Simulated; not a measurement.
## Electronic structure of Yb5Y3Al4Si8 in real space

```yaml
crystal:
  lattice:
    - [0.00717, 6.83967, -4.32698]
    - [-0.00697, -6.83936, -4.32649]
    - [-6.84032, -0.00723, 4.32689]
  atoms:
    - { symbol: Yb, position: [0.49962, 0.82289, 0.82258] }
    - { symbol: Yb, position: [0.99898, 0.32329, 0.82236] }
    - { symbol: Yb, position: [0.17607, 0.00137, 0.67753] }
    - { symbol: Yb, position: [0.67685, 0.50120, 0.67812] }
    - { symbol: Y, position: [0.99883, 0.67638, 0.17532] }
    - { symbol: Y, position: [0.49976, 0.17663, 0.17645] }
    - { symbol: Y, position: [0.32378, 0.50122, 0.32507] }
    - { symbol: Yb, position: [0.82369, 0.00122, 0.32499] }
    - { symbol: Al, position: [0.50170, 0.50236, 0.00108] }
    - { symbol: Al, position: [0.99870, 0.99930, 0.00111] }
    - { symbol: Al, position: [0.50060, 0.00162, 0.49938] }
    - { symbol: Al, position: [0.99762, 0.49862, 0.49937] }
    - { symbol: Si, position: [0.75024, 0.87494, 0.62423] }
    - { symbol: Si, position: [0.24921, 0.37390, 0.62421] }
    - { symbol: Si, position: [0.62567, 0.25010, 0.87598] }
    - { symbol: Si, position: [0.12579, 0.75021, 0.87598] }
    - { symbol: Si, position: [0.24914, 0.12749, 0.37792] }
    - { symbol: Si, position: [0.75033, 0.62871, 0.37792] }
    - { symbol: Si, position: [0.37408, 0.75132, 0.12321] }
    - { symbol: Si, position: [0.87183, 0.24903, 0.12319] }
```

No Hubbard U on the f states and no spin–orbit coupling; the program warned that a starting moment wasn't kept; spin-polarised, but the moments vanished.

All numbers below come from an electronic-structure code, DFT PBE, scalar-relativistic, plane waves, PAW.

In a PAW calculation such maps are meaningful between the atoms, not at the nuclei.

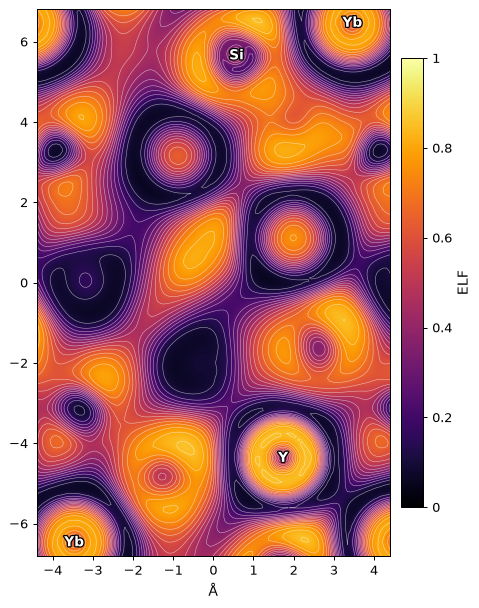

Figure 1. ELF on the (101) plane of the calculation cell.

Q: Describe what can be read from this map.

A:
- The plane passes through Y, Yb and Si nuclei.
- Atoms just off the plane (Yb, 0.7 Å away, Al, 0.6 Å away and Si, 0.6 Å away) can leave unmarked features too.
- Yb–Si (3.00 Å): the ELF peaks at about 0.70 in the valence shell of Si, 1.0 Å from its nucleus, and drops to about 0.10 between the two atoms.
- The features right at Y and Yb lie inside the PAW spheres, where the map follows smoothed inner orbitals and isn't to be read closely.

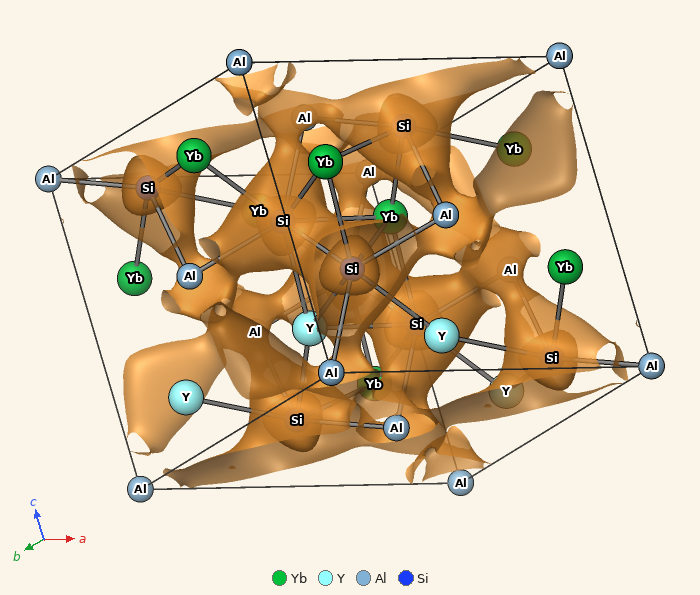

Figure 2. Isosurface of the ELF at 0.6 (orange), seen at an oblique angle. Only the valence region is drawn (cores and ρ < 0.01 e/Å³ removed). Sticks mark near contacts.

Q: What do the ELF domains correspond to?

A: The surface consists of one network that runs through the whole crystal, counted in one cell of 20 atoms. Any copies at cell faces, edges or corners count once.


Si–Si (2.39 Å): the ELF peaks at about 0.80 between the atoms. Al–Si (2.71 Å): the ELF peaks at about 0.80 in the valence shell of Si, 1.0 Å from its nucleus, and is about 0.75 at the midpoint.

Q: Metal or insulator at this level of theory?

A: It has no gap at the Fermi level at this level of theory.

Run time: the PBE cell relaxation behind this (20 atoms in its input) took 11 min on 8 threads of Arm Neoverse V2, with a peak memory of 3.8 GiB. The command was `dft run input.yaml --threads 8 --pin off --max-ram 14336MiB --backend cpu --events-out ev --progress --plain --runs-dir out`. The host was shared, and the program was a development build.
